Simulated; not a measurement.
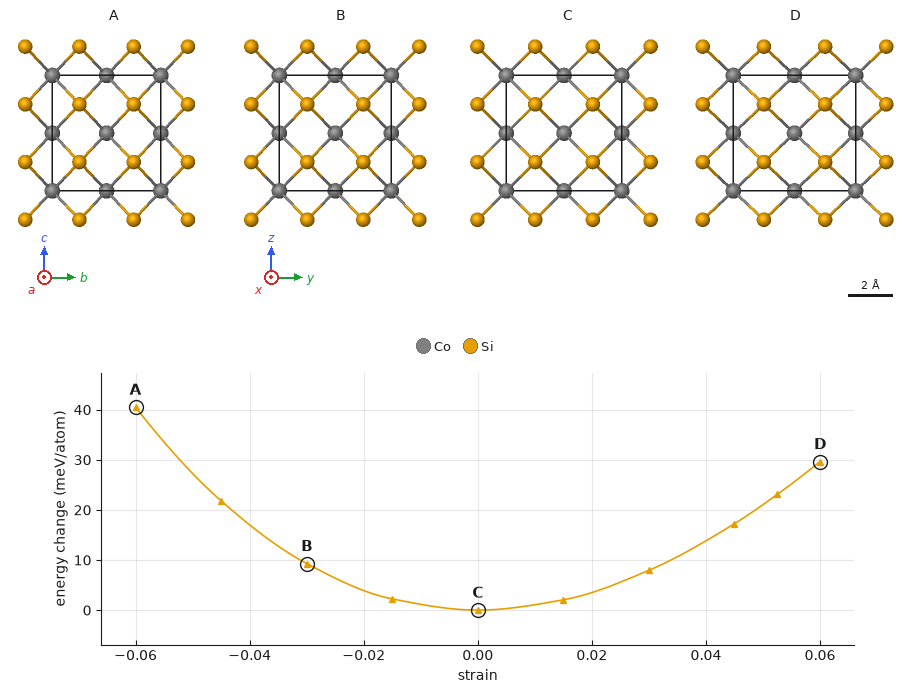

Energy scan for solid CoSi2 (Fm-3m), in which the cell is strained along y alone, with the atoms kept at their fractional coordinates. x, y and z are the Cartesian axes of the input. The lettered frames are marked on the plot. The picture is a ball-and-stick view of the conventional cell (4 times the calculation's cell), seen along the a axis. Lengths and directions refer to the drawn axes.

All numbers below come from an electronic-structure code, DFT PBE, scalar-relativistic, plane waves, PAW. (plane-wave cutoff 420 eV; k-point mesh 16 × 16 × 16; occupations gaussian; smearing width 0.15 eV; no spin polarisation). Energies (free energies at the smearing named) are counted from the relaxed crystal.

Question: Read off the main features of the energy profile.

Answer: Of the computed points the lowest is at the strain 0.00, 0.0 meV/atom. The end points stand at 40.5 meV/atom (−0.06) and 29.6 meV/atom (0.06). The curvature at zero strain, (1/V) d²E/dε², is about 240 GPa; it is C₂₂ with clamped ions. The distortion takes the space group from Fm-3m to I4/mmm. At the strain −0.06 the cell of the drawing goes b 5.360 → 5.038 Å.

The computed points:

```csv
strain,energy change (meV/atom)
−0.0600,40.5
−0.0450,21.8
−0.0300,9.3
−0.0150,2.2
0.0000,0.0
0.0150,2.1
0.0300,7.9
0.0450,17.3
0.0525,23.1
0.0600,29.6
```

Timing: 10 of the runs behind this (PBE single point; inputs of 3 atoms) took 5.2 to 13 s of wall time each (median 9.6 s), on one thread of AMD EPYC 7R43 (Zen 3). Launch command: `dft run input.yaml --threads 1 --pin off --max-ram 2560MiB --backend cpu --events-out ev --progress --plain --runs-dir out`. The hosts were shared, and the program was a development build.
